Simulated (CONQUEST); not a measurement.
# GaN: 7 runs along one coordinate

System: GaN (8 atoms in the cell).
Method: Kohn-Sham DFT of a periodic cell, PBEsol, PseudoDojo NC PBEsol, no spin polarisation (CONQUEST 1.3).

The 7 runs differ only in the geometry, by an even scaling of the cell at fixed fractional positions. The structure derives from an entry of the Crystallography Open Database.

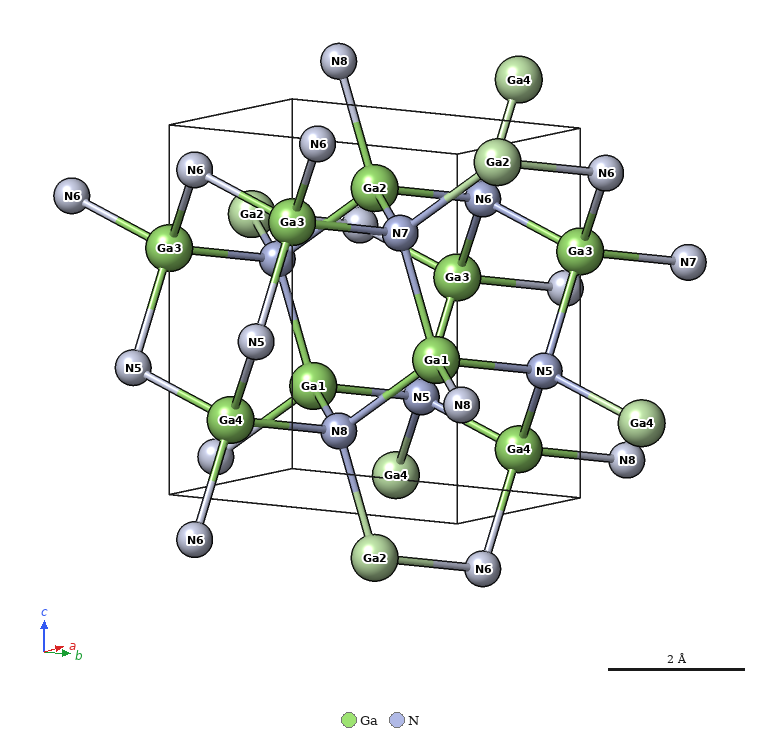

Figure 1. The structure of run 4 (ball-and-stick view of the cell of the calculation, seen at an oblique angle; neighbours outside the cell are drawn fainter; atoms are numbered from 1 in the order of the input).

## Input of run 4
```
IO.Title GaN
IO.Coordinates coords.dat
IO.FractionalAtomicCoords T
IO.Iprint 2
IO.Iprint_init 1
General.NumberOfSpecies 2
General.PseudopotentialType hamann
AtomMove.TypeOfRun static
AtomMove.FullStress T
Grid.PointsAlongX 36
Grid.PointsAlongY 60
Grid.PointsAlongZ 60
DM.SolutionMethod diagon
Diag.MPMesh T
Diag.GammaCentred T
Diag.MPMeshX 6
Diag.MPMeshY 4
Diag.MPMeshZ 4
Diag.kT 0.00183747
minE.SCTolerance 1e-6
SC.MaxIters 100
IO.AtomChargeOutput T
%block ChemicalSpeciesLabel
1 69.720 Ga
2 14.010 N
%endblock
```

Command:
```bash
Conquest
```

Lattice vectors (Å) and fractional positions of run 4:
```
   3.180000    0.000000    0.000000
   0.000000    5.166000    0.000000
   0.000000    0.000000    5.507922
Ga  0.000000  0.500000  0.333333
Ga  0.500000  0.500000  0.833333
Ga  0.000000  0.000000  0.666667
Ga  0.500000  0.000000  0.166667
N   0.000000  0.875000  0.333333
N   0.500000  0.875000  0.833333
N   0.000000  0.375000  0.666667
N   0.500000  0.375000  0.166667
```

Run 6 has the same physical settings and fractional positions; its lattice vectors (Å) are:
```
   3.221847    0.000000    0.000000
   0.000000    5.233981    0.000000
   0.000000    0.000000    5.580403
```

## Results, with one run withheld

```csv
run,volume per atom (Å³),"free energy per atom, from the lowest run given (meV)",pressure (GPa),gap on the mesh (eV)
1,10.632,54.25,19.75,2.49
2,10.858,30.22,14.18,2.34
3,11.084,13.74,9.08,2.18
4,11.310,4.03,4.85,2.03
5,11.537,0.00,1.03,1.89
6,11.763,?,?,?
7,11.989,6.56,−5.45,1.61
```

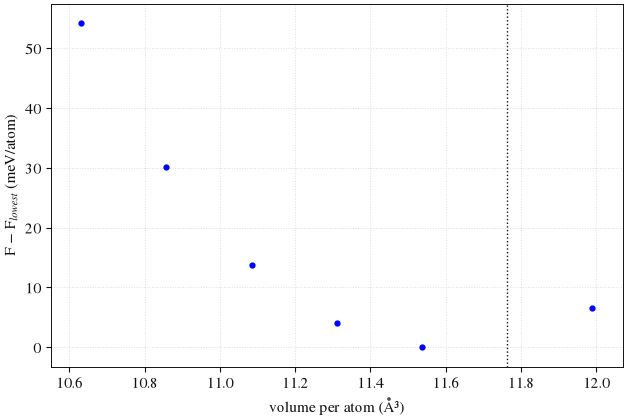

Figure 2. Free energy per atom of the runs given; the dotted line marks run 6.

Fit the runs given and predict run 6.

A cubic polynomial in V^(−2/3) (the Birch–Murnaghan form), fitted to the 6 runs given, misses them by at most 0.04 meV per atom. With x = V^(−2/3) − 0.19952 Å⁻², it reads F = 7.1242 + 3394.8 x + 4.0433e+05 x² + 2.0888e+06 x³ (meV per atom). At run 6 it gives 1.09 meV per atom, and the run itself gives 0.92. The slope of the fit gives a pressure −dF/dV of −2.39 GPa there, and the run prints −2.39 GPa. The fit has its minimum at 11.597 Å³ per atom, where V d²F/dV² gives 176 GPa. Cell shape and fractional positions are held, so this is the stiffness under even scaling; the relaxed bulk modulus wasn't computed. The gap on the mesh goes, without turning, from 2.49 eV in run 1 to 1.61 eV in run 7; run 6 has 1.75 eV. These are gaps of this functional on this mesh, which can miss the band edges; they aren't the measured gap.

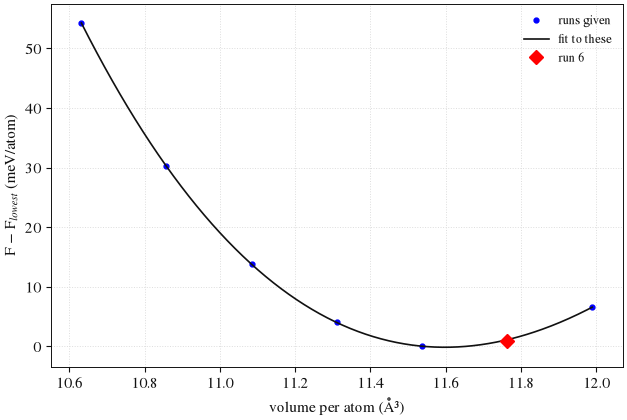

Figure 3. The fit and the withheld run.

## Some lines of the output (run 6)
```
[...]
      Using Fermi-Dirac smearing
          DFT Total Energy                 :      -346.386034311954461 Ha
          DFT Total Energy                 :      -346.743476122642392 Ha
          DFT Total Energy                 :      -346.836338109954568 Ha
          DFT Total Energy                 :      -346.836870882007190 Ha
          DFT Total Energy                 :      -346.836883637522760 Ha
          DFT Total Energy                 :      -346.836883654175040 Ha
          DFT Total Energy                 :      -346.836883655353631 Ha
      |* DFT total energy        =      -346.836883655353631 Ha
    force: Average pressure:     -2.39418045 GPa
```

Notes: With a small basis of atomic orbitals these values can differ much from converged plane-wave results.

Run times: 7 timed runs behind this (PBEsol equation of state) took 3.8 to 4.9 min of wall time each (median 4.2 min), on one thread of Intel Xeon Platinum 8259CL (Skylake/Cascade Lake). The hosts were shared with other jobs.
